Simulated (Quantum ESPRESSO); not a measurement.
System: VClO (space group Pmmn).

Method: plane-wave DFT, collinear spins; energies at scaled volumes of the given cell, shape and fractions fixed, counted from the fit's minimum, third-order Birch-Murnaghan fit (Quantum ESPRESSO 7.5). All runs: collinear spin.

- occupations: Fermi–Dirac
- smearing width: 0.05 eV
- wave cutoff: 612.3 eV
- density cutoff: 4898 eV

Settings that differ: PBEsol: k mesh 8×7×4, potentials GBRV-1.5-PBEsol; LDA: k mesh 4×4×2, potentials GBRV-1.5-LDA.

What does the calculation give for the pressure against volume, with one curve for each functional? The cases: PBEsol; LDA.

The fitted equilibrium volumes, smallest first, are LDA 15.539, PBEsol 16.055 Å³/atom. The fitted bulk moduli, smallest first, are PBEsol 118.8, LDA 130.9 GPa. For PBEsol, the pressure falls from 4.81 GPa at volume 15.46 Å³/atom to −8.23 GPa at 17.43 Å³/atom, and changes sign near 16.05 Å³/atom. For LDA, the pressure falls from 0.59 GPa at volume 15.46 Å³/atom to −11.75 GPa at 17.43 Å³/atom, and changes sign near 15.53 Å³/atom.

PBEsol:
```csv
volume (Å³/atom),pressure (GPa)
15.46,4.81
15.79,2.00
16.12,-0.52
16.44,-2.78
16.77,-4.80
17.10,-6.61
17.43,-8.23
```

LDA:
```csv
volume (Å³/atom),pressure (GPa)
15.46,0.59
15.79,-2.10
16.12,-4.49
16.44,-6.63
16.77,-8.54
17.10,-10.24
17.43,-11.75
```

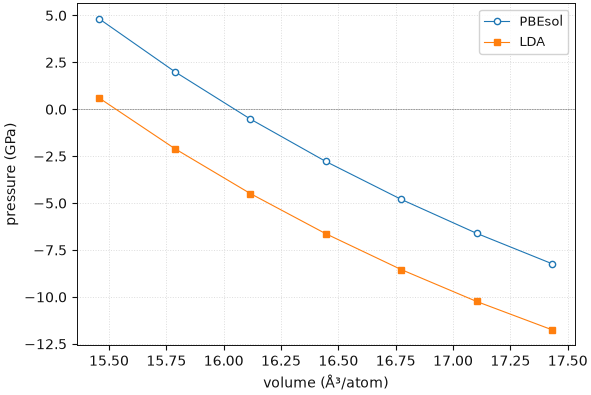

Keep in mind: coarse k mesh (LDA); the atomic fractions, and in a volume scan the shape, are frozen while scaling, which makes layered, chain and framework solids too stiff.

Wall time of the runs with 6 atoms in the input: LDA single point (7 runs), 53 to 59 s each; PBEsol single point (7 runs), 2.8 to 3.3 min each; LDA equation of state, 6.6 min; PBEsol equation of state, 22 min. They ran on 2 MPI ranks of Arm Neoverse V1 or Arm Neoverse V2. Launch command: `OMP_NUM_THREADS=1 mpirun -n 2 pw.x -nk 2 -in pw.in > pw.out`. The times give a sense of scale, and aren't a controlled comparison. The hosts were shared with other jobs.
